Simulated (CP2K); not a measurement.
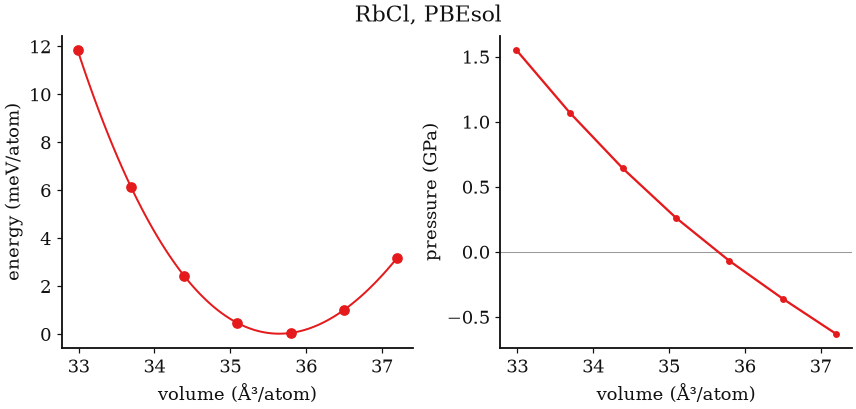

Energy and pressure against volume for RbCl, space group Fm-3m (No. 225).

A third-order Birch–Murnaghan fit gives V0 = 35.65 Å³/atom, B0 = 16.3 GPa and B′ = 5.2. The energy is 11.84 meV/atom at volume 32.99 Å³/atom and 3.17 meV/atom at 37.20 Å³/atom; the lowest computed point is at volume 35.80 Å³/atom (0.03 meV/atom), and no other minimum shows. The pressure falls from 1.55 GPa at volume 32.99 Å³/atom to −0.63 GPa at 37.20 Å³/atom, and changes sign near 35.65 Å³/atom.

Method: DFT in Gaussian orbitals with a plane-wave density, no spin polarisation; energies at scaled volumes of the given cell, shape and fractions fixed, counted from the fit's minimum, third-order Birch-Murnaghan fit (CP2K 2026.2). Level: PBEsol.

- k mesh: 7×7×7
- occupations: Fermi–Dirac
- smearing width: 0.05 eV
- potentials: GTH PBE with UZH TZVP basis
- density cutoff: 6123 eV
- program settings: ngrids 4, basis sets Rb TZVP-MOLOPT-PBE-GTH-q9, basis sets Cl TZVP-MOLOPT-PBE-GTH-q7, cutoff ry 450 Ry, rel cutoff ry 60 Ry

Cell as given: a = 4.630 Å, b = 4.630 Å, c = 4.630 Å, α = 60.00°, β = 60.00°, γ = 60.00°; 2 atoms.

The PBEsol equation of state behind this (2 atoms in its input) took 4.2 min of wall time on one thread of Intel Xeon 6975P-C (Granite Rapids). The host was shared with other jobs.
